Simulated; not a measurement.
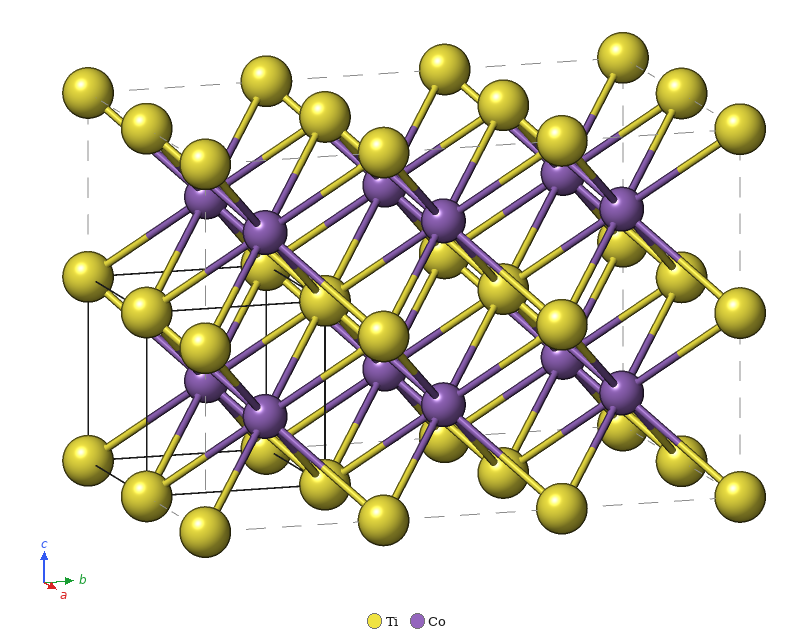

Ball-and-stick drawing of the structure, looking slightly off an axis. The picture spans 2×3×2 cells, one conventional unit cell being drawn with solid lines. Cell: a = 3.015 Å, b = 3.015 Å, c = 3.015 Å, α = 90.00°, β = 90.00°, γ = 90.00°.

- Its composition is TiCo.
- Its lattice is primitive cubic, its space group Pm-3m (No. 221).
- Its structure type: caesium chloride (CsCl, B2) type.
- Cell content 1 Ti, 1 Co; Z = 1.
- Ti sits among eight Co in a cubic arrangement at about 2.6 Å. About every Co there are eight Ti in a cubic arrangement at about 2.6 Å. Some metal-metal contacts may not be counted.
- The bonds build a three-dimensional framework.

The cell started as a structure listed in the Materials Project. The cell was then strained or its atoms displaced on purpose. A calculation with the program used it as input.

At this level of theory the cell isn't at rest (stretched, at -5 GPa), so its distances can differ from those at equilibrium, the more so the softer the solid.

Timing: a run of the PBE single point behind this (2 atoms in its input) took 23 s of wall time on one thread of Arm Neoverse N1. Launch command: `dft run input.yaml --threads 1 --pin off --max-ram 2560MiB --backend cpu --events-out ev --progress --plain --runs-dir out`. The host was shared, and the program was a development build.
